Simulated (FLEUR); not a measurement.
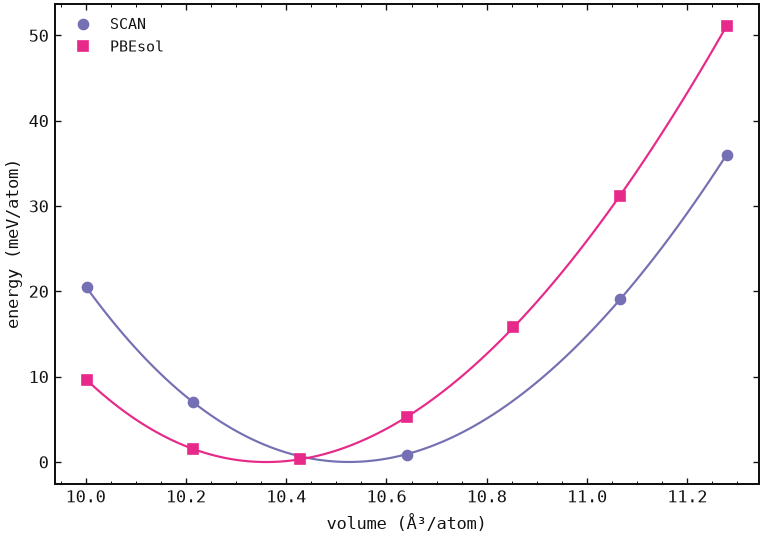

The figure shows the energy against volume, with one curve for each functional, for Co (space group P6_3/mmc).

Computed with FLEUR MaX-R8.1 (later development tree): all-electron LAPW DFT, collinear spins; energies at scaled volumes of the given cell, shape and fractions fixed, counted from the fit's minimum, third-order Birch-Murnaghan fit. All runs: collinear spin.

```tsv
setting	value
k mesh	12×12×7
occupations	Fermi–Dirac
smearing width	0.05 eV
potentials	all electron
```

### Order the curves by fitted equilibrium volume, smallest first.

PBEsol 10.360, SCAN 10.525 Å³/atom.

Keep in mind: the atomic fractions, and in a volume scan the shape, are frozen while scaling, which makes layered, chain and framework solids too stiff.
